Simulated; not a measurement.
CsI: several calculations on one system

### Vibrations

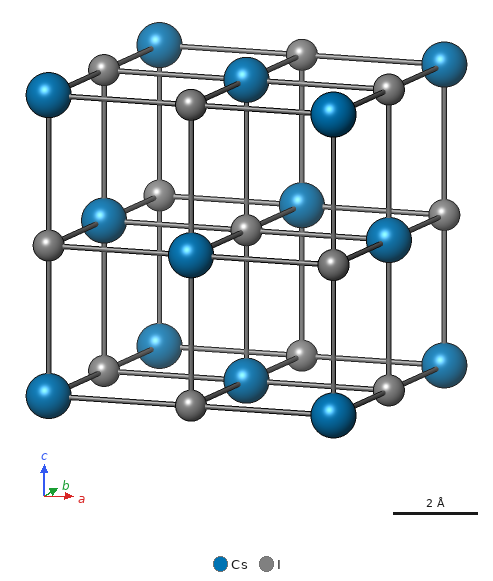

Lattice vibrations of a crystal of CsI relaxed at 1 GPa, space group Fm-3m (No. 225), at the zone centre. A ball-and-stick model of the conventional cell (4 times the calculation's cell), seen slightly off an axis. Lengths and directions refer to the drawn axes.

Computed with DFT LDA, scalar-relativistic, plane waves, PAW. (plane-wave cutoff 420 eV; k-point mesh 6 × 6 × 6; occupations fixed; target pressure 1 GPa; no spin polarisation)

Frequencies are those without the non-analytic (LO–TO) term.

Give the spectrum at this point.

Answer. The calculation's cell holds 2 atoms, so there are 3 optical modes, in 1 level. The optical modes span T₁u. No level is unstable.

| level | symmetry | frequency (cm⁻¹) | activity |
| --- | --- | --- | --- |
| 1 | T₁u | 83 | infrared-active |

The modes drawn as arrows (one member of each degenerate set):

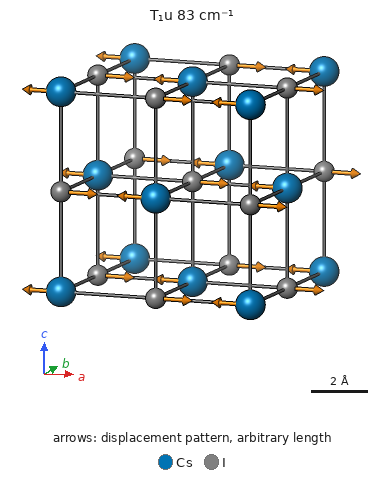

### Vibrations

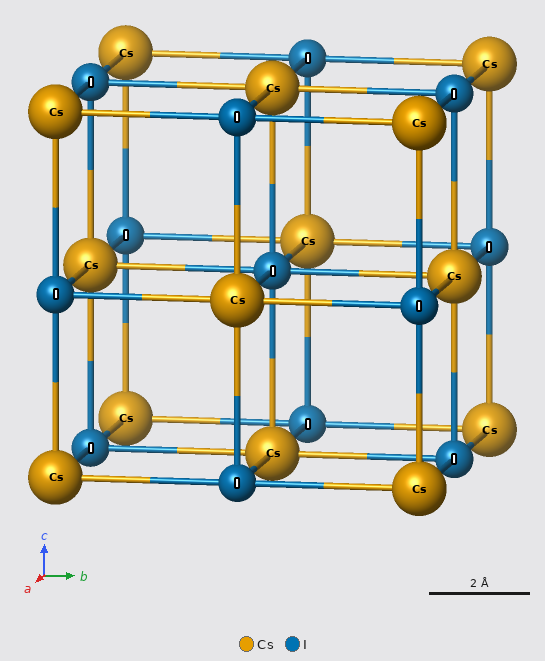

Normal modes of crystalline CsI relaxed at 2 GPa, space group Fm-3m (No. 225), at the zone centre. The picture is a ball-and-stick view of the conventional cell (4 times the calculation's cell), seen slightly off an axis. Lengths and directions refer to the drawn axes.

Level of theory: DFT PBE, scalar-relativistic, plane waves, PAW.

The input:
```yaml
crystal:
  lattice:
    - [0.0, 3.7234826021, 3.7234826021]
    - [3.7234826021, 0.0, 3.7234826021]
    - [3.7234826021, 3.7234826021, 0.0]
  atoms:
    - { symbol: Cs, position: [0.0, 0.0, 0.0] }
    - { symbol: I, position: [0.5, 0.5, 0.5] }
basis:
  ecutwfc: 420
kpoints:
  mp_grid: { grid: [6, 6, 6] }
hamiltonian:
  xc: pbe
scf:
  occupations: { method: fixed }
output:
  eigenvalues: true
phonons:
  method: dfpt
  dielectric: true
  rigid_motions: translations
  eigenvectors: true
```

Frequencies are those without the non-analytic (LO–TO) term.

Question: Give the spectrum at this point.

Answer: The calculation's cell holds 2 atoms, so there are 3 optical modes, in 1 level. The optical modes span T₁u. No level is unstable.

```csv
level,symmetry,frequency (cm⁻¹),activity
1,T₁u,79,infrared-active
```

The displacement patterns (one member of each degenerate set):

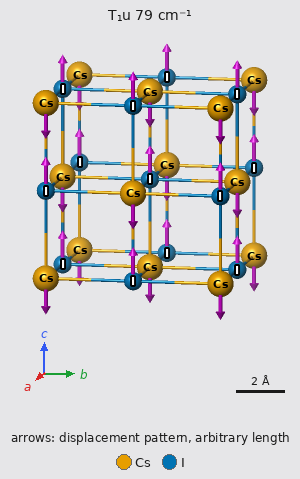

### One mode

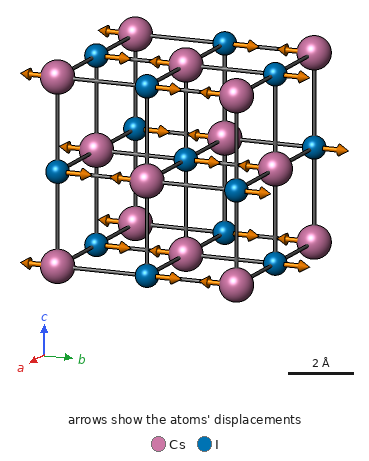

One vibrational mode of solid CsI relaxed at 40 GPa at the zone centre. The orange arrows are the displacements of the atoms (eigenvector over the root of the mass), of arbitrary overall length and sign. The picture is a ball-and-stick view of the conventional cell (4 times the calculation's cell), seen slightly off an axis. Lengths and directions refer to the drawn axes.

The calculation used DFT LDA, scalar-relativistic, plane waves, PAW.

Input
```yaml
crystal:
  lattice:
    - [0.0, 3.0352089811, 3.0352089811]
    - [3.0352089811, 0.0, 3.0352089811]
    - [3.0352089811, 3.0352089811, 0.0]
  atoms:
    - { symbol: Cs, position: [0.0, 0.0, 0.0] }
    - { symbol: I, position: [0.5, 0.5, 0.5] }
basis:
  ecutwfc: 420
kpoints:
  mp_grid: { grid: [6, 6, 6] }
hamiltonian:
  xc: lda
scf:
  occupations: { method: fixed }
output:
  eigenvalues: true
phonons:
  method: dfpt
  dielectric: true
  rigid_motions: translations
  eigenvectors: true
```

Frequencies are those without the non-analytic (LO–TO) term.

**What mode is this, and where does it lie in the spectrum?**

This is the T₁u mode (triply degenerate; one member of the set is drawn) at 178 cm⁻¹, the only optical level, infrared-active by symmetry. The I sublattice moves against the Cs sublattice, along b; it stretches the shortest Cs–I bonds (3.04 Å); the kinetic energy is shared as I 51 %, Cs 49 %. Its infrared intensity is 2.1 (D/Å)²/amu for the set. The value is the transverse one; the longitudinal partner lies at 191 cm⁻¹.

### One mode

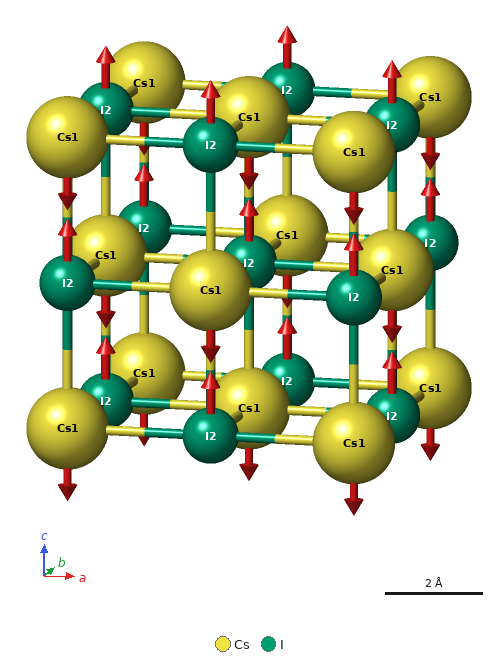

One vibrational mode of crystalline CsI relaxed at 41 GPa at the zone centre. Displacements are drawn as red arrows; their common scale and sign are arbitrary. A ball-and-stick model of the conventional cell (4 times the calculation's cell), seen slightly off an axis. Lengths and directions refer to the drawn axes.

The calculation used an electronic-structure code, DFT PBE, scalar-relativistic, plane waves, PAW. (plane-wave cutoff 420 eV; k-point mesh 6 × 6 × 6; occupations fixed; target pressure 41 GPa; no spin polarisation)

Frequencies are those without the non-analytic (LO–TO) term.

Give the symmetry, activity and frequency of this mode.

Answer. This is the T₁u mode (triply degenerate; one member of the set is drawn) at 181 cm⁻¹, the only optical level, infrared-active by symmetry. The I sublattice moves against the Cs sublattice, along c; it stretches the shortest Cs–I bonds (3.07 Å); the kinetic energy is shared as I 51 %, Cs 49 %. Its infrared intensity is 1.9 (D/Å)²/amu for the set. The value is the transverse one; the longitudinal partner lies at 193 cm⁻¹.

### Softest mode

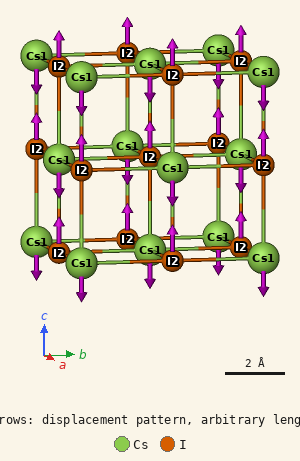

The lowest optical mode of a crystal of CsI relaxed at 20 GPa, space group Fm-3m (No. 225), at the zone centre. The purple arrows are the displacements of the atoms (eigenvector over the root of the mass), of arbitrary overall length and sign. Style: ball-and-stick. Shown: the conventional cell (4 times the calculation's cell), slightly off an axis. Lengths and directions refer to the drawn axes.

These are results of DFT LDA, scalar-relativistic, plane waves, PAW, not measurements. (plane-wave cutoff 420 eV; k-point mesh 6 × 6 × 6; occupations fixed; target pressure 20 GPa; no spin polarisation)

Frequencies are those without the non-analytic (LO–TO) term.

**Is this crystal at a minimum with respect to the drawn distortion?**

Yes: this softest mode has a real frequency, and so have all others here. That speaks for this wave vector alone: the rest of the zone wasn't checked in this run. This is the T₁u mode (triply degenerate; one member of the set is drawn) at 155 cm⁻¹, the only optical level, infrared-active by symmetry. The I sublattice moves against the Cs sublattice, along c; it stretches the shortest Cs–I bonds (3.20 Å); the kinetic energy is shared as I 51 %, Cs 49 %. Its infrared intensity is 1.6 (D/Å)²/amu for the set. The value is the transverse one; the longitudinal partner lies at 167 cm⁻¹.

### Softest mode

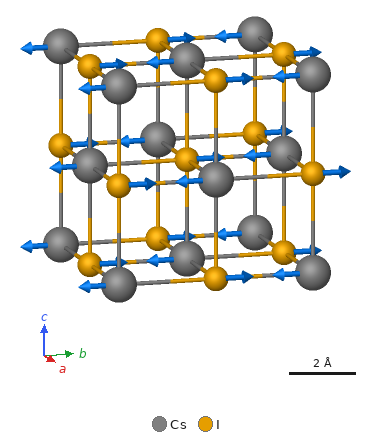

The lowest optical mode of a crystal of CsI relaxed at 30 GPa, space group Fm-3m (No. 225), at the zone centre. The blue arrows give the relative displacements of the atoms. Style: ball-and-stick. Shown: the conventional cell (4 times the calculation's cell), slightly off an axis. Lengths and directions refer to the drawn axes.

Theory: DFT LDA, scalar-relativistic, plane waves, PAW. Set-up: plane-wave cutoff 420 eV; k-point mesh 6 × 6 × 6; occupations fixed; target pressure 30 GPa; no spin polarisation.

Frequencies are those without the non-analytic (LO–TO) term.

Is this crystal at a minimum with respect to the drawn distortion?

Yes: this softest mode has a real frequency, and so have all others here. That speaks for this wave vector alone: the rest of the zone wasn't checked in this run. This is the T₁u mode (triply degenerate; one member of the set is drawn) at 21.1 meV, the only optical level, infrared-active by symmetry. The I sublattice moves against the Cs sublattice, along b; it stretches the shortest Cs–I bonds (3.11 Å); the kinetic energy is shared as I 51 %, Cs 49 %. Its infrared intensity is 1.8 (D/Å)²/amu for the set. The value is the transverse one; the longitudinal partner lies at 182 cm⁻¹.

Wall time of the runs: LDA phonon run (4 runs), 37 to 58 s each; PBE phonon run (2 runs), 44 to 66 s each. They ran on one thread (processor not recorded). This isn't a like-for-like benchmark. The program was a development build.
